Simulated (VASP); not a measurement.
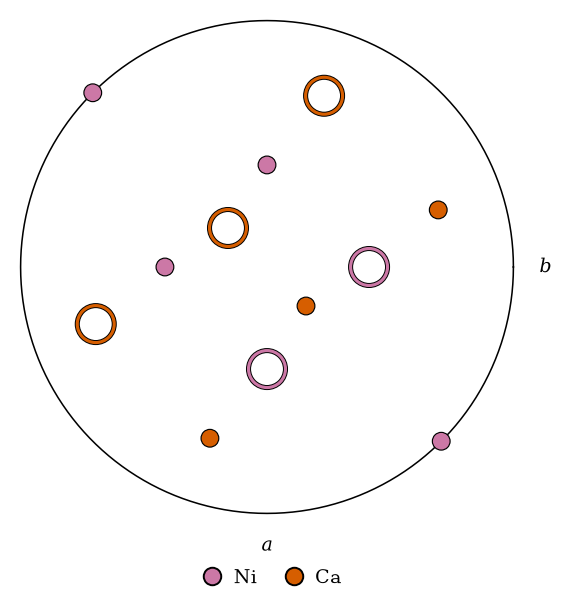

Directions from one nickel atom at (3/8, 7/8, 1/8) to its bonded neighbours, in stereographic projection down c (filled: above the plane of the page or in it, open: below). Crystal: CaNi₂, coordinates from a relaxation with VASP Kohn-Sham DFT of a periodic cell, PBE, VASP PAW PBE potentials, recommended, release 54 (VASP 6.6.1). The drawing is computed from the coordinates (standard cell, symmetry found to 0.002 Å).

Neighbours are counted up to 2.85 Å for Ni, 3.35 Å for Ca.

```
Ni Ca
1.0
     7.20665    0.00000    0.00000
     0.00000    7.20665    0.00000
     0.00000    0.00000    7.20665
Ni Ca
16 8
Direct
  0.37500 0.87500 0.12500
  0.37500 0.62500 0.37500
  0.12500 0.87500 0.37500
  0.12500 0.62500 0.12500
  0.37500 0.37500 0.62500
  0.37500 0.12500 0.87500
  0.12500 0.37500 0.87500
  0.12500 0.12500 0.62500
  0.87500 0.87500 0.62500
  0.87500 0.62500 0.87500
  0.62500 0.87500 0.87500
  0.62500 0.62500 0.62500
  0.87500 0.37500 0.12500
  0.87500 0.12500 0.37500
  0.62500 0.37500 0.37500
  0.62500 0.12500 0.12500
  0.25000 0.25000 0.25000
  0.50000 0.00000 0.50000
  0.25000 0.75000 0.75000
  0.50000 0.50000 0.00000
  0.75000 0.25000 0.75000
  0.00000 0.00000 0.00000
  0.75000 0.75000 0.25000
  0.00000 0.50000 0.50000
```

How many neighbours are there, and at what angles?

Answer. 12: 6 Ni at 2.55 Å, 6 Ca at 2.99 Å. Angles between bonds: 60° (6×), 63° (6×), 65° (18×), 115° (18×), 117° (6×), 120° (6×), 180° (6×).

What is the site's symmetry in the crystal?

Answer. Point group -3m (D3d), order 12: one threefold axis, three twofold axes, three mirror planes, an inversion centre. In No. 227, Fd-3m, origin choice 1 this is Wyckoff position 16d.

Time and hardware: the PBE cell relaxation behind this (6 atoms in its input) took 13 min on one MPI rank of Intel Xeon Platinum 8488C (Sapphire Rapids). Command: `mpirun -np 1 vasp_std > vasp.out`. The host was shared, so the time is rough.
